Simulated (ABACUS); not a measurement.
Single-point calculation at one volume of an equation of state of MnI2 (part 2 of 2)

Continued. System: MnI2 (P-3m1, 3 atoms in the cell). Method: Kohn-Sham DFT of a periodic cell, PBEsol, PseudoDojo NC SR 0.4.1 PBEsol standard, spin-polarised (ABACUS 3.10.1); cutoff 1319.75 eV, 7×7×4 k-mesh, fermi-dirac of 0.05 eV, collinear spins. The structure derives from an entry of the Crystallography Open Database. It belongs to a series of runs on one base structure; here: volume scaled by 0.94.

Geometry of the input (Å; fractional positions):
```
4.0751  0.0000  0.0000
-2.0375  3.5291  0.0000
0.0000  0.0000  6.6808
I  0.6667  0.3333  0.7500
I  0.3333  0.6667  0.2500
Mn 0.0000  0.0000  0.0000
```

Output, continued
```
----------------------------------------------------------
 E_KohnSham     -269.4580311948      -3666.1645961108
 E_Harris       -269.9601838634      -3672.9967336694
 E_Fermi        0.4482795751         6.0991565185
----------------------------------------------------------

 PW ALGORITHM --------------- ION=   1  ELEC=   4--------------------------------
          total magnetism (Bohr mag/cell) = 4.99998885478
       absolute magnetism (Bohr mag/cell) = 5.00009074974
                        nelec for spin up = 16.9999944274
                      nelec for spin down = 12.0000055726

 Density error is 0.00229188755764
                          Error Threshold = 1.18725144392e-05
----------------------------------------------------------
     Energy           Rydberg                 eV
----------------------------------------------------------
 E_KohnSham     -269.4592157353      -3666.1807126115
 E_Harris       -268.6883981659      -3655.6932015484
 E_Fermi        0.4423889539         6.0190105059
----------------------------------------------------------

 PW ALGORITHM --------------- ION=   1  ELEC=   5--------------------------------
          total magnetism (Bohr mag/cell) = 4.99998730456
       absolute magnetism (Bohr mag/cell) = 5.00008434421
                        nelec for spin up = 16.9999936523
                      nelec for spin down = 12.0000063477

 Density error is 0.000857824966294
                          Error Threshold = 7.90306054358e-06
----------------------------------------------------------
     Energy           Rydberg                 eV
----------------------------------------------------------
 E_KohnSham     -269.4590407910      -3666.1783323720
 E_Harris       -268.9774710008      -3659.6262392411
 E_Fermi        0.4446696308         6.0500407059
----------------------------------------------------------

 PW ALGORITHM --------------- ION=   1  ELEC=   6--------------------------------
          total magnetism (Bohr mag/cell) = 4.99999251378
       absolute magnetism (Bohr mag/cell) = 5.00008417955
                        nelec for spin up = 16.9999962569
                      nelec for spin down = 12.0000037431

 Density error is 1.22533735305e-05
                          Error Threshold = 2.95801712515e-06
----------------------------------------------------------
     Energy           Rydberg                 eV
----------------------------------------------------------
 E_KohnSham     -269.4592225823      -3666.1808057694
 E_Harris       -269.5020046193      -3666.7628852452
 E_Fermi        0.4485543245         6.1028946753
----------------------------------------------------------

 PW ALGORITHM --------------- ION=   1  ELEC=   7--------------------------------
          total magnetism (Bohr mag/cell) = 4.99999243041
       absolute magnetism (Bohr mag/cell) = 5.00009222498
                        nelec for spin up = 16.9999962152
                      nelec for spin down = 12.0000037848

 Density error is 2.05589877038e-06
                          Error Threshold = 4.22530121741e-08
----------------------------------------------------------
     Energy           Rydberg                 eV
----------------------------------------------------------
 E_KohnSham     -269.4592275926      -3666.1808739380
 E_Harris       -269.4733496870      -3666.3730148898
 E_Fermi        0.4482944324         6.0993586621
----------------------------------------------------------

 PW ALGORITHM --------------- ION=   1  ELEC=   8--------------------------------
          total magnetism (Bohr mag/cell) = 4.99999244685
       absolute magnetism (Bohr mag/cell) = 5.00008670103
                        nelec for spin up = 16.9999962234
                      nelec for spin down = 12.0000037766

 Density error is 3.09901830852e-07
                          Error Threshold = 7.08930610476e-09
----------------------------------------------------------
     Energy           Rydberg                 eV
----------------------------------------------------------
 E_KohnSham     -269.4592279028      -3666.1808781587
 E_Harris       -269.4653758861      -3666.2645257626
 E_Fermi        0.4481501160         6.0973951369
----------------------------------------------------------

 PW ALGORITHM --------------- ION=   1  ELEC=   9--------------------------------
          total magnetism (Bohr mag/cell) = 4.99999243239
       absolute magnetism (Bohr mag/cell) = 5.00008622569
                        nelec for spin up = 16.9999962162
                      nelec for spin down = 12.0000037838

 Density error is 4.13014952506e-08
                          Error Threshold = 1.06862700294e-09
----------------------------------------------------------
     Energy           Rydberg                 eV
----------------------------------------------------------
 E_KohnSham     -269.4592279961      -3666.1808794277
 E_Harris       -269.4574199937      -3666.1562802939
 E_Fermi        0.4481506918         6.0974029709
----------------------------------------------------------

 PW ALGORITHM --------------- ION=   1  ELEC=  10--------------------------------
          total magnetism (Bohr mag/cell) = 4.99999245698
       absolute magnetism (Bohr mag/cell) = 5.00008668074
                        nelec for spin up = 16.9999962285
                      nelec for spin down = 12.0000037715

 Density error is 5.44994211346e-09
                          Error Threshold = 1.4241894914e-10
----------------------------------------------------------
     Energy           Rydberg                 eV
----------------------------------------------------------
 E_KohnSham     -269.4592280104      -3666.1808796229
 E_KS(sigma->0) -269.4592278506      -3666.1808774487
 E_Harris       -269.4589604248      -3666.1772389339
 E_band         -27.6499601083       -376.1970069457
 E_one_elec     -197.0628121668      -2681.1771093723
 E_Hartree      107.2768136984       1459.5759295829
 E_xc           -52.2364523742       -710.7133955954
 E_Ewald        -127.4367768482      -1733.8662998896
 E_entropy(-TS) -0.0000003196        -0.0000043486
 E_descf        0.0000000000         0.0000000000
 E_exx          0.0000000000         0.0000000000
 E_Fermi        0.4481697902         6.0976628184
----------------------------------------------------------

 charge density convergence is achieved
 final etot is -3666.1808796 eV
 EFERMI = 6.0976628184 eV

 STATE ENERGY(eV) AND OCCUPATIONS    NSPIN == 2
SPIN UP :
 1/7 kpoint (Cartesian) = 0.0000 0.0000 0.0000 (10431 pws)
       1       -75.4213     0.00510204
       2       -44.4400     0.00510204
       3       -44.4400     0.00510204
       4       -44.4285     0.00510204
       5       -7.70947     0.00510204
       6       -6.86394     0.00510204
       7       0.516251     0.00510204
       8        2.05143     0.00510204
       9        2.05143     0.00510204
      10        2.87874     0.00510204
      11        2.87874     0.00510204
      12        3.09792     0.00510204
      13        4.65980     0.00510204
      14        4.65980     0.00510204
      15        4.73153     0.00510204
      16        5.47580     0.00510202
      17        5.47580     0.00510202
      18        8.38602    6.78132e-23
      19        9.44465    4.32718e-32
      20        11.6814    1.61277e-51
      21        11.6814    1.61277e-51

 2/7 kpoint (Cartesian) = -0.035056 0.020240 0.0000 (10433 pws)
       1       -75.4212      0.0306122
       2       -44.4403      0.0306122
       3       -44.4401      0.0306122
       4       -44.4284      0.0306122
       5       -7.58741      0.0306122
       6       -6.81340      0.0306122
       7       0.702566      0.0306122
       8        1.94220      0.0306122
       9        2.08762      0.0306122
      10        2.70253      0.0306122
      11        2.82165      0.0306122
      12        3.01788      0.0306122
      13        3.89382      0.0306122
      14        4.41519      0.0306122
      15        4.41800      0.0306122
      16        5.24676      0.0306122
      17        5.48428      0.0306121
      18        9.22303    2.18406e-29
      19        10.1845    9.72510e-38
      20        11.0681    2.05609e-45
      21        12.0027    1.56686e-53

 3/7 kpoint (Cartesian) = -0.070113 0.040480 0.0000 (10471 pws)
       1       -75.4212      0.0306122
       2       -44.4409      0.0306122
       3       -44.4402      0.0306122
       4       -44.4283      0.0306122
       5       -7.27354      0.0306122
       6       -6.70972      0.0306122
       7        1.12390      0.0306122
       8        1.66760      0.0306122
       9        1.87712      0.0306122
      10        2.14196      0.0306122
      11        2.77508      0.0306122
      12        2.92418      0.0306122
      13        3.30253      0.0306122
      14        3.58468      0.0306122
      15        3.89193      0.0306122
      16        5.17991      0.0306122
      17        5.49170      0.0306121
      18        9.18064    5.09904e-29
      19        10.2753    1.58117e-38
      20        11.3096    1.64278e-47
      21        12.0480    6.33897e-54

 4/7 kpoint (Cartesian) = -0.10517 0.060719 0.0000 (10463 pws)
       1       -75.4212      0.0306122
       2       -44.4414      0.0306122
       3       -44.4404      0.0306122
       4       -44.4282      0.0306122
       5       -6.93605      0.0306122
       6       -6.67561      0.0306122
       7       0.665936      0.0306122
       8        1.70406      0.0306122
       9        1.97935      0.0306122
      10        2.13126      0.0306122
      11        2.61241      0.0306122
      12        2.94132      0.0306122
      13        2.94412      0.0306122
      14        3.29198      0.0306122
      15        3.37665      0.0306122
      16        4.97281      0.0306122
      17        5.49293      0.0306121
      18        8.63281    2.92348e-24
      19        10.0318    2.06451e-36
      20        10.7787    6.71688e-43
      21        11.7464    2.64045e-51

 5/7 kpoint (Cartesian) = -0.035056 0.060719 0.0000 (10452 pws)
       1       -75.4212      0.0306122
       2       -44.4407      0.0306122
       3       -44.4402      0.0306122
       4       -44.4283      0.0306122
       5       -7.36878      0.0306122
       6       -6.73507      0.0306122
       7        1.03497      0.0306122
       8        1.80279      0.0306122
       9        2.02896      0.0306122
      10        2.27319      0.0306122
      11        2.58253      0.0306122
      12        2.97904      0.0306122
      13        3.49994      0.0306122
      14        3.51457      0.0306122
      15        4.42722      0.0306122
      16        4.99133      0.0306122
      17        5.38027      0.0306122
      18        9.65064    4.21816e-33
      19        10.7742    7.35074e-43
      20        11.2295    8.15197e-47
      21        11.9320    6.45093e-53

 6/7 kpoint (Cartesian) = -0.070113 0.080959 0.0000 (10472 pws)
       1       -75.4212      0.0612245
       2       -44.4412      0.0612245
       3       -44.4405      0.0612245
       4       -44.4282      0.0612245
       5       -7.03719      0.0612245
       6       -6.66127      0.0612245
       7        1.04270      0.0612245
       8        1.68984      0.0612245
       9        1.78921      0.0612245
      10        2.11358      0.0612245
      11        2.40983      0.0612245
      12        2.89944      0.0612245
      13        3.04724      0.0612245
      14        3.28361      0.0612245
      15        3.86716      0.0612245
      16        4.78147      0.0612245
      17        5.22294      0.0612245
      18        8.97787    5.88459e-27
      19        11.0297    8.86391e-45
      20        11.2386    1.35971e-46
      21        11.8626    5.17024e-52

[... levels at 8 further k points ...]

------------------------------------------------------------------------------------------
 TOTAL-FORCE (eV/Angstrom)
------------------------------------------------------------------------------------------
                        I1         0.0000000000         0.0000000000         0.2374255634
                        I2         0.0000000000         0.0000000000        -0.2374255634
                       Mn1         0.0000000000         0.0000000000         0.0000000000
------------------------------------------------------------------------------------------

----------------------------------------------------------------
 TOTAL-STRESS (KBAR)
----------------------------------------------------------------
        -5.1195790329         0.0000000001        -0.0000000000
         0.0000000001        -5.1195790331        -0.0000000000
         0.0000000000        -0.0000000000        -5.1370260613
----------------------------------------------------------------
 TOTAL-PRESSURE: -5.125395 KBAR

 --------------------------------------------
 !FINAL_ETOT_IS -3666.1808796229474865 eV
 --------------------------------------------
```

Standard output
```
ABACUS v3.10.1

               Atomic-orbital Based Ab-initio Computation at UStc

%%%%%%%%%%%%%%%%%%%%%%%%%%%%%%%%%%%%%%%%%%%%%%%%%%%%%%%%%%%%%%%%%%%%%%%%%%%%%%%%%%%%%%%%%%%%%%%%%%%%%%%%%
 Warning: the number of valence electrons in pseudopotential > 7 for Mn: [Ar] 3d5 4s2
 Pseudopotentials with additional electrons can yield (more) accurate outcomes, but may be less efficient.
 If you're confident that your chosen pseudopotential is appropriate, you can safely ignore this warning.
%%%%%%%%%%%%%%%%%%%%%%%%%%%%%%%%%%%%%%%%%%%%%%%%%%%%%%%%%%%%%%%%%%%%%%%%%%%%%%%%%%%%%%%%%%%%%%%%%%%%%%%%%

 UNIFORM GRID DIM        : 50 * 50 * 80
 UNIFORM GRID DIM(BIG)   : 50 * 50 * 80
 ---------------------------------------------------------
 Self-consistent calculations for electrons
 ---------------------------------------------------------
 SPIN    KPOINTS         PROCESSORS  THREADS
 2       56              4           4
 ---------------------------------------------------------
 Use plane wave basis
 ---------------------------------------------------------
 ELEMENT NATOM       XC
 I       2
 Mn      1
 ---------------------------------------------------------
 Initial plane wave basis and FFT box
 ---------------------------------------------------------
 -------------------------------------------
 SELF-CONSISTENT :
 -------------------------------------------
 START CHARGE      : atomic
 ITER      TMAG       AMAG        ETOT/eV          EDIFF/eV         DRHO
 DA1      4.95e+00   4.95e+00  -3.66571663e+03   0.00000000e+00   9.0391e-02
 DA2      5.00e+00   5.00e+00  -3.66614451e+03  -4.27882467e-01   3.3108e-02
 DA3      5.00e+00   5.00e+00  -3.66616460e+03  -2.00870401e-02   3.4430e-03
 DA4      5.00e+00   5.00e+00  -3.66618071e+03  -1.61165007e-02   2.2919e-03
 DA5      5.00e+00   5.00e+00  -3.66617833e+03   2.38023947e-03   8.5782e-04
 DA6      5.00e+00   5.00e+00  -3.66618081e+03  -2.47339734e-03   1.2253e-05
 DA7      5.00e+00   5.00e+00  -3.66618087e+03  -6.81686273e-05   2.0559e-06
 DA8      5.00e+00   5.00e+00  -3.66618088e+03  -4.22068001e-06   3.0990e-07
 DA9      5.00e+00   5.00e+00  -3.66618088e+03  -1.26902573e-06   4.1301e-08
 DA10     5.00e+00   5.00e+00  -3.66618088e+03  -1.95233360e-07   5.4499e-09
----------------------------------------------------------------
 TOTAL-STRESS (KBAR)
----------------------------------------------------------------
        -5.1195790329         0.0000000001        -0.0000000000
         0.0000000001        -5.1195790331        -0.0000000000
         0.0000000000        -0.0000000000        -5.1370260613
----------------------------------------------------------------
 TOTAL-PRESSURE: -5.125395 KBAR
```

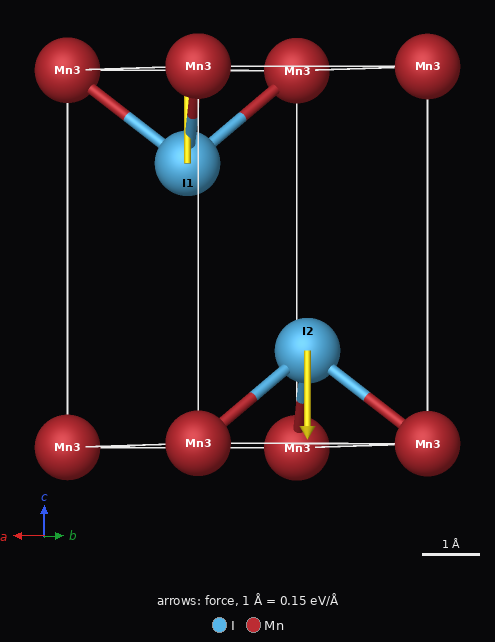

Forces on the atoms as yellow arrows (ball-and-stick view of the cell of the calculation, seen at an oblique angle; atoms are numbered from 1 in the order of the input). The largest act on I1, I2 (0.24 eV/Å). The geometry is not a stationary point of this energy.

Summary

```csv
quantity,value
outcome,converged
space group (tolerance 0.01 Å),P-3m1 (164)
electrons treated,29
free energy,−3666.1809 eV
Fermi energy,6.098 eV
gap on the k-point mesh,0.96 eV
net moment of the cell,5.00 μB
integrated absolute moment,5.00 μB
pressure,−0.51 GPa
largest force (length of the vector),0.237 eV/Å
```

Hardware used: 4 MPI ranks of Intel Xeon Platinum 8488C (Sapphire Rapids). The host was shared with other jobs.
